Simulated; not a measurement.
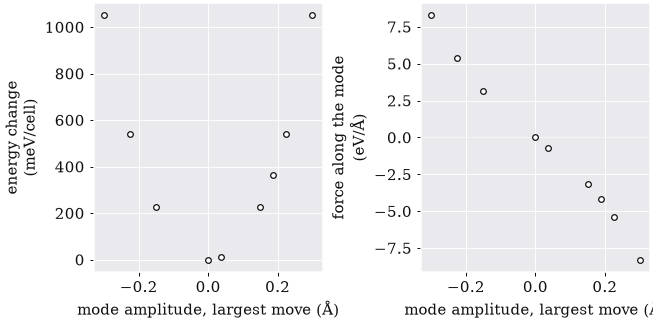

The plot gives the computed energy change and force along the mode against mode amplitude for Al, space group Fm-3m (No. 225).

Structure:
```yaml
crystal:
  lattice:
    - [0.00000, -2.02398, -2.02398]
    - [-2.02398, 0.00000, -2.02398]
    - [2.02398, 2.02398, -4.04796]
  atoms:
    - { symbol: Al, position: [0.50000, 0.50000, 0.50000] }
    - { symbol: Al, position: [0.00000, 0.00000, 0.00000] }
```

Displacement pattern for amplitude 1 (x, y, z for each atom, in the order of the cell):
| atom | x | y | z |
| --- | --- | --- | --- |
| Al1 | −0.58 | −0.58 | 0.58 |
| Al2 | 0.58 | 0.58 | −0.58 |

Calculation: a normal mode of the cell frozen into a crystal at growing amplitude, by plane-wave density functional theory with PAW datasets, free energies less that of the undisturbed cell; scalar-relativistic. Level: PBEsol, no spin polarisation.

| setting | value |
| --- | --- |
| wave cutoff | 420 eV |
| k mesh | 18×18×20 |
| occupations | Gaussian |
| smearing width | 0.15 eV |
| k shift | (0, 0, 0) (mesh steps) |
| start | as given |

The points at mode amplitude −0.225, −0.075, 0.15 and 0.3 follow from computed ones by symmetry.

The points at mode amplitude −0.0750 Å, 0.0750 Å, 0.1125 Å and 0.2625 Å are left out of the plot. What values does the calculation give there?

| mode amplitude, largest move (Å) | energy change (meV/cell) | force along the mode (eV/Å) |
| --- | --- | --- |
| −0.0750 | 54.6 | 1.5 |
| 0.0750 | 54.6 | −1.5 |
| 0.1125 | 124.6 | −2.3 |
| 0.2625 | 769.4 | −6.8 |

Note: reference crystal is not relaxed.

Cost: 9 of the runs behind this (PBEsol single point; inputs of 2 atoms) took 13 to 17 s of wall time each (median 13 s), on 2 threads of Arm Neoverse V1. Launch command: `dft run input.yaml --threads 2 --pin off --max-ram 5120MiB --backend cpu --events-out ev --progress --plain --runs-dir out`. The hosts were shared, and the program was a development build.
